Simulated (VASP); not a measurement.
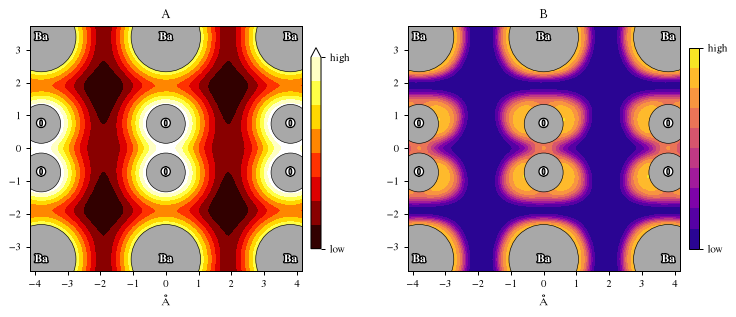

BaO$_{2}$: 2 fields on the (010) plane of the conventional cell, with unlabelled colour scales. Grey discs cover the atomic cores.

Space group I4/mmm; computed pressure about 3 GPa in this cell.

Theory: Kohn-Sham DFT of a periodic cell, r2SCAN, VASP PAW PBE potentials, recommended (VASP 6.6.1).

```cif
data_structure
_symmetry_space_group_name_H-M 'P 1'
_symmetry_Int_Tables_number 1
_cell_length_a 3.8016
_cell_length_b 3.8016
_cell_length_c 6.7786
_cell_angle_alpha 90.000
_cell_angle_beta 90.000
_cell_angle_gamma 90.000
_cell_volume 97.97
loop_
_atom_site_label
_atom_site_type_symbol
_atom_site_fract_x
_atom_site_fract_y
_atom_site_fract_z
_atom_site_occupancy
Ba1 Ba 0.00000 0.00000 0.00000 1
Ba2 Ba 0.50000 0.50000 0.50000 1
O1 O 0.00000 0.00000 0.39070 1
O2 O 0.50000 0.50000 0.89070 1
O3 O 0.00000 0.00000 0.60930 1
O4 O 0.50000 0.50000 0.10930 1
```

Question: The panels show electron localisation function and valence pseudo-density in some order. Assign them.

Answer: Panel A: valence pseudo-density. Panel B: electron localisation function. From the grid: O–O (1.48 Å): the density is about 1.7 e/Å³ at the midpoint; the ELF peaks at about 0.70 between the atoms. Ba–O (2.65 Å): ρ is about 0.24 e/Å³ halfway, with its minimum of 0.19 e/Å³ about 1.5 Å from Ba; the ELF is about 0.15 at the midpoint and 0.05 at its lowest between the atoms: an ionic contact with no shared pair.

Cost: the r2SCAN single point behind this (3 atoms in its input) took 60 s (wall time) on one MPI rank of Intel Xeon Platinum 8559C (Emerald Rapids). The command was `mpirun -np 1 vasp_std > vasp.out`. The host was shared with other jobs.
